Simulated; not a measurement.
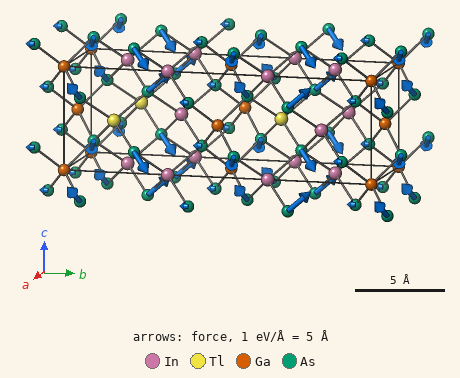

Starting geometry of solid TlIn3Ga2As6 (set up in C2) with the computed forces as blue arrows. Style: ball-and-stick. Shown: the conventional cell (2 times the calculation's cell), slightly off an axis. Lengths and directions refer to the drawn axes.

Case: 1 of 4 In sites taken by Tl, cell and atoms relaxed.

Theory: DFT PBEsol, scalar-relativistic, plane waves, PAW. (plane-wave cutoff 420 eV; k-point mesh 6 × 6 × 6; occupations gaussian; smearing width 0.1 eV; no spin polarisation; cell and atoms relaxed; force threshold 0.015 eV/Å; at most 60 steps)

> Is this structure relaxed? If not, where do the atoms go?

It isn't relaxed: the largest force vector, on As atoms, is 0.36 eV/Å. The atoms end up moving mostly along the starting forces (cosine between the two patterns 0.96). After 2 accepted moves (3 points after the start) the energy has fallen by 2.1 meV per atom. The largest force component goes from 0.29 to 0.013 eV/Å. The pressure goes from −0.01 to −0.02 GPa. At 1 point the geometry stayed and the basis and grid were re-selected for the new cell (energy shift of less than 0.05 meV per atom at most each time). The largest moves relative to the cell, 0.043 Å, are those of As atoms. Largest moves by element: As 0.043 Å, Ga 0.014 Å, In 0.008 Å, Tl 0.005 Å. The drawn cell changes at constant volume: a = c 5.952 → 5.953 Å (0.0 %), b 18.013 → 18.009 Å (0.0 %). Some distances before and after: As–Tl 2.629 → 2.669 Å, As–In 2.629 → 2.617 Å. The space group stays C2 (No. 5). The run took 3.6 min on 2 threads of Intel(R) Xeon(R) 6975P-C (Granite Rapids) (shared host), peak memory 1.8 GiB.
